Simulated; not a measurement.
**What a change does: geometry relaxation on CrBrO**

System: CrBrO (Pmmn, 6 atoms in the cell).
Method of the first run: DFT, LDA, plane waves, PAW, Ueff = 4 eV on Cr d, no spin polarisation.

The structure derives from an entry of the Crystallography Open Database. Text and figures count atoms from 1; the logs count them from 0 in places.

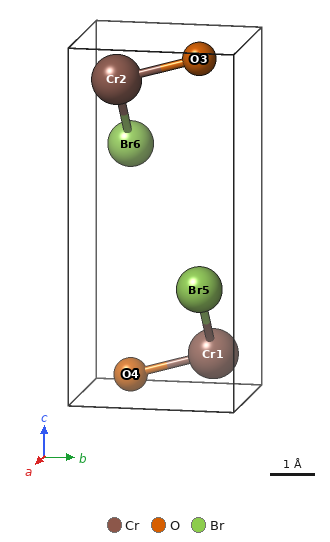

Fig. 1: The starting structure (ball-and-stick view of the cell of the calculation, set on other vectors, seen slightly off an axis; atoms are numbered from 1 in the order of the input).

**Input file, the first run**
```yaml
crystal:
  lattice:
    - [3.83688, 0.0, 0.0]
    - [0.0, 3.210147, 0.0]
    - [0.0, 0.0, 8.303474]
  atoms:
    - { symbol: Cr, position: [0.25, 0.25, 0.102] }
    - { symbol: Cr, position: [0.75, 0.75, 0.898] }
    - { symbol: O, position: [0.25, 0.75, 0.965] }
    - { symbol: O, position: [0.75, 0.25, 0.035] }
    - { symbol: Br, position: [0.25, 0.75, 0.32] }
    - { symbol: Br, position: [0.75, 0.25, 0.68] }
  symmetry: { tolerance: 0.0003 }
kpoints:
  mp_grid: { grid: [5, 6, 2], shift: [0, 0, 0] }
magnetization:
  spin_polarized: false
scf:
  occupations: { method: fermi_dirac }
  mixing: { preconditioner: kerker }
hamiltonian:
  pseudopotentials: { kind: paw }
  xc: lda
  hubbard: { sites: [{ species: Cr, l: d, u_eff: 4.0 }], double_counting: fll }
basis:
  ecutwfc: 420
output:
  forces: true
  stress: true
  eigenvalues: true
relax:
  max_steps: 40
  cell: {}
```

Command:
```bash
dft run input.yaml --threads 1 --pin off --max-ram 2560MiB --backend cpu --events-out ev --progress --plain --runs-dir out
```

Hardware: 1 thread of Intel Xeon (Granite Rapids), 192 GiB of memory available, shared host.

**Output, shortened to warnings, some set-up lines, iterations and results (the first run)**
```
Basis set: ecut = 420 eV, 2009 PW (Γ)
Symmetry: 8 space group operations
k-points: 24 of 60
Initial density: superposition of atomic densities (chi_scale 0.1, normalization cell, long waves of neutral atoms under a Hubbard term (reshape's long-wave potential 0.42 eV rms, cloud 2.59 Å wide))
[...]
SCF iter   1: F=—  HF=-13136.684683 eV  |F-HF|=—  |Δ(HF+E_count)|=         —  Δρ=7.59e-2  dr2=2.04e1  ethr=3.10e-3  ⟨swp⟩=6.8  Hψ=3346  notcnv=0
SCF iter   2: F=—  HF=-13136.464733 eV  |F-HF|=—  |Δ(HF+E_count)|=   2.20e-1  Δρ=6.82e-2  dr2=4.47e0  ethr=3.10e-3  ⟨swp⟩=3.0  Hψ=1786  notcnv=0
SCF iter   3: F=—  HF=-13136.090217 eV  |F-HF|=—  |Δ(HF+E_count)|=   3.75e-1  Δρ=2.71e-2  dr2=1.83e0  ethr=3.10e-3  ⟨swp⟩=2.1  Hψ=1730  notcnv=0
SCF iter   4: F=—  HF=-13136.308560 eV  |F-HF|=—  |Δ(HF+E_count)|=   2.18e-1  Δρ=2.83e-2  dr2=1.22e0  ethr=3.10e-3  ⟨swp⟩=2.0  Hψ=1099  notcnv=0
SCF iter   5: F=—  HF=-13136.606441 eV  |F-HF|=—  |Δ(HF+E_count)|=   2.98e-1  Δρ=2.17e-2  dr2=4.24e-1  ethr=2.26e-3  ⟨swp⟩=2.1  Hψ=1227  notcnv=0
[... 184 lines ...]
SCF iter   5: F=—  HF=-13137.575546 eV  |F-HF|=—  |Δ(HF+E_count)|=  3.91e-10  Δρ=7.50e-7  dr2=4.19e-10  ethr=2.77e-12  ⟨swp⟩=2.1  Hψ=1269  notcnv=0
SCF iter   6: F=—  HF=-13137.575546 eV  |F-HF|=—  |Δ(HF+E_count)|=  1.76e-10  Δρ=3.91e-7  dr2=2.08e-10  ethr=1.00e-12  ⟨swp⟩=2.0  Hψ=1126  notcnv=0
SCF iter   7: F=-13137.575546 eV  HF=-13137.575546 eV  |F-HF|=3.27e-11  |Δ(HF+E_count)|=  2.18e-11  Δρ=1.03e-7  dr2=3.96e-11  ethr=1.00e-12  ⟨swp⟩=4.0  Hψ=2947  notcnv=0
SCF 18 converged in 7 iterations: F = -13137.575546 eV  dr2 = 3.96e-11
relax step  18: F+E_penalty+E_count = -13137.57554550 eV  Δ(F+E_penalty+E_count) = +6.958e-4 eV  max|allowed force component| = 2.358e-3 eV/Å  Δτ_max = 0.0000 Å  P = +0.002 …
basis re-selected at this cell: Δ(F+E_penalty+E_count) = +6.958e-4 eV, ΔP = -0.015 GPa vs the last step (what re-selecting the basis moved, of the pressure what is left beyond the Pulay correction that the steps carried, after the strain that the cell walked since its last selection, with what the …
SCF converged after 7 iterations
Free energy (F): -13137.575546 eV
Harris-Foulkes:  -13137.575546 eV  (|F-HF|=3.27e-11)
Internal energy: -13137.486589 eV  (E = F + TS)
E sigma→0 (E₀):  -13137.531067 eV
Entropy (-TS):   -0.088956 eV (-14.826 meV/atom)
Fermi energy:    8.164726 eV
--- Per-component energies (eV) ---
  E_band       = -616.405725
  E_kinetic    = 1302.332515
  E_local      = -7881.651831  (includes V_loc(G=0)·N_el)
  E_nonlocal   = 412.027942
  E_hartree    = 3439.916553
  E_xc         = -943.077180
  E_vxc        = -749.636061  (∫ρ·V_xc dr)
  E_hubbard    = 6.473625  (on-site DFT+U / exact-exchange correction)
  E_vhub       = -5.898646  (the Hubbard potential's part of the band-sum identity)
  E_paw        = -6895.884456  (= ΣΔE_a)
  E_vpaw       = -573.419143  (= ΣTr[D̂ρ^β])
  E_aug_tail   = 0.005782  (compensation charges beyond the density's cutoff)
  E_ewald      = -2578.966654
  E_core_change = 1.337115  (= ΣΔE_core)
  E_smearing   = -0.088956  (= −TS)
  E_closure    = -0.000000  (closes the sum)
  Σ components = -13137.575546   (vs F -13137.575546, Δ=0.00e0)
--- Forces (eV/Å), atoms counted from 1 ---
  atom   1  Cr     0.00000000    -0.00000000    -0.00134668
  atom   2  Cr    -0.00000000     0.00000000     0.00134668
  atom   3  O     -0.00000000     0.00000000     0.00052220
  atom   4  O      0.00000000    -0.00000000    -0.00052220
  atom   5  Br    -0.00000000     0.00000000     0.00235790
  atom   6  Br     0.00000000    -0.00000000    -0.00235790
  max |Σ_I F_I| component: 4.34e-19 eV/Å
--- Stress (GPa, compression-positive) ---
        0.009809      -0.000000      -0.000000
       -0.000000       0.038216       0.000000
       -0.000000       0.000000      -0.043495
  P = ⅓ Tr σ = 0.0015 GPa (0.015 kbar)
Occupation matrices written to [file]
[...]
```

The input of the second run differs as follows (lines with − go, lines with + come):
```diff
-  mixing: { preconditioner: kerker }
-  hubbard: { sites: [{ species: Cr, l: d, u_eff: 4.0 }], double_counting: fll }
```

How does the second run compare with the first run?

The total energies belong to different models, so their difference says nothing on which is more stable or more accurate. The volume per atom goes from 15.95 to 15.11 Å³. The SCF takes 113 iterations over all geometry steps against 158. On the same kind of shared host the second run took about 0.65 times as long. The two runs start from different initial densities, which also moves the count.

**Output, shortened to warnings, some set-up lines, iterations and results (the second run)**
```
Basis set: ecut = 420 eV, 2009 PW (Γ)
Symmetry: 8 space group operations
k-points: 24 of 60
Initial density: superposition of atomic densities (neutral atoms: chi_scale 0, normalization atom), corrected by the library's trained network
[...]
SCF iter   1: F=—  HF=-13145.077625 eV  |F-HF|=—  |Δ(HF+E_count)|=         —  Δρ=1.14e-2  dr2=1.10e-1  ethr=1.77e-3  ⟨swp⟩=6.7  Hψ=3363  notcnv=0
SCF iter   2: F=—  HF=-13145.064385 eV  |F-HF|=—  |Δ(HF+E_count)|=   1.32e-2  Δρ=5.83e-3  dr2=2.19e-2  ethr=2.05e-4  ⟨swp⟩=2.1  Hψ=1600  notcnv=0
SCF iter   3: F=—  HF=-13145.059116 eV  |F-HF|=—  |Δ(HF+E_count)|=   5.27e-3  Δρ=2.25e-3  dr2=4.02e-3  ethr=4.06e-5  ⟨swp⟩=2.3  Hψ=1576  notcnv=0
SCF iter   4: F=—  HF=-13145.058308 eV  |F-HF|=—  |Δ(HF+E_count)|=   8.08e-4  Δρ=1.50e-3  dr2=1.43e-3  ethr=7.45e-6  ⟨swp⟩=2.9  Hψ=1731  notcnv=0
SCF iter   5: F=—  HF=-13145.058059 eV  |F-HF|=—  |Δ(HF+E_count)|=   2.49e-4  Δρ=6.52e-4  dr2=5.34e-4  ethr=2.65e-6  ⟨swp⟩=1.4  Hψ=801  notcnv=0
[... 133 lines ...]
SCF iter   5: F=—  HF=-13145.722013 eV  |F-HF|=—  |Δ(HF+E_count)|=   1.60e-9  Δρ=2.02e-6  dr2=3.54e-9  ethr=1.82e-11  ⟨swp⟩=1.9  Hψ=944  notcnv=0
SCF iter   6: F=—  HF=-13145.722013 eV  |F-HF|=—  |Δ(HF+E_count)|=  6.71e-10  Δρ=6.66e-7  dr2=4.59e-10  ethr=6.55e-12  ⟨swp⟩=2.2  Hψ=1172  notcnv=0
SCF iter   7: F=-13145.722013 eV  HF=-13145.722013 eV  |F-HF|=7.28e-12  |Δ(HF+E_count)|=  7.09e-11  Δρ=1.57e-7  dr2=1.70e-11  ethr=1.00e-12  ⟨swp⟩=4.7  Hψ=3655  notcnv=0
SCF 15 converged in 7 iterations: F = -13145.722013 eV  dr2 = 1.70e-11
relax step  15: F+E_penalty+E_count = -13145.72201285 eV  Δ(F+E_penalty+E_count) = +1.830e-3 eV  max|allowed force component| = 3.079e-3 eV/Å  Δτ_max = 0.0000 Å  P = -0.019 …
basis re-selected at this cell: Δ(F+E_penalty+E_count) = +1.830e-3 eV, ΔP = -0.026 GPa vs the last step (what re-selecting the basis moved, of the pressure what is left beyond the Pulay correction that the steps carried, after the strain that the cell walked since its last selection, with what the …
SCF converged after 7 iterations
Free energy (F): -13145.722013 eV
Harris-Foulkes:  -13145.722013 eV  (|F-HF|=7.28e-12)
Internal energy: -13145.430768 eV  (E = F + TS)
E sigma→0 (E₀):  -13145.576390 eV
Entropy (-TS):   -0.291245 eV (-48.541 meV/atom)
Fermi energy:    9.336793 eV
--- Per-component energies (eV) ---
  E_band       = -579.005896
  E_kinetic    = 1306.154689
  E_local      = -8251.067887  (includes V_loc(G=0)·N_el)
  E_nonlocal   = 412.741863
  E_hartree    = 3640.468015
  E_xc         = -944.600591
  E_vxc        = -751.667781  (∫ρ·V_xc dr)
  E_paw        = -6897.171391  (= ΣΔE_a)
  E_vpaw       = -576.108432  (= ΣTr[D̂ρ^β])
  E_aug_tail   = 0.005832  (compensation charges beyond the density's cutoff)
  E_ewald      = -2413.298413
  E_core_change = 1.337115  (= ΣΔE_core)
  E_smearing   = -0.291245  (= −TS)
  E_closure    = -0.000000  (closes the sum)
  Σ components = -13145.722013   (vs F -13145.722013, Δ=0.00e0)
--- Forces (eV/Å), atoms counted from 1 ---
  atom   1  Cr    -0.00000000    -0.00000000    -0.00192441
  atom   2  Cr     0.00000000     0.00000000     0.00192441
  atom   3  O      0.00000000     0.00000000     0.00101723
  atom   4  O     -0.00000000    -0.00000000    -0.00101723
  atom   5  Br     0.00000000     0.00000000     0.00307911
  atom   6  Br    -0.00000000    -0.00000000    -0.00307911
  max |Σ_I F_I| component: 0.00e0 eV/Å
--- Stress (GPa, compression-positive) ---
       -0.025667       0.000000      -0.000000
        0.000000      -0.004726      -0.000000
       -0.000000      -0.000000      -0.025350
  P = ⅓ Tr σ = -0.0186 GPa (-0.186 kbar)
--- Relaxed structure (13 steps of the walk, 12 accepted, 2 SCFs on fresh bases) ---
  F+E_penalty+E_count = -13145.72201285 eV   max|allowed force component| = 3.079e-3 eV/Å   (the final SCF, on the basis selected at the relaxed cell)
  cell:  # Å, volume = 90.6870 Å³
    - [3.742540159214332, 1.7381625899059437e-33, 1.2641156143773847e-32]
    - [1.4542434018001073e-33, 3.188584523655839, 2.9095196469253568e-33]
[...]
```

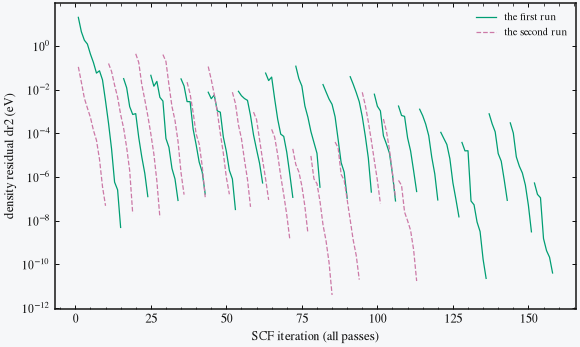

Fig. 2: Convergence of the two runs: density residual dr2 against the SCF iteration. A break in a curve parts two SCF passes. The first run takes 158 iterations in all, and the second run takes 113.

**The two runs side by side**

```csv
quantity,the first run,the second run
outcome,converged,converged
free energy per atom (eV),−2189.5959,−2190.9537
"energy per atom, smearing taken to zero (eV)",−2189.5885,−2190.9294
pressure (GPa),0.00,−0.02
volume per atom (Å³),15.95,15.11
largest force (eV/Å),0.002,0.003
SCF iterations,158,113
irreducible k-points,24,24
wall time (shared host),70 s,46 s
```

For both runs: The run has no spin polarisation, so a magnetic state may lie lower.
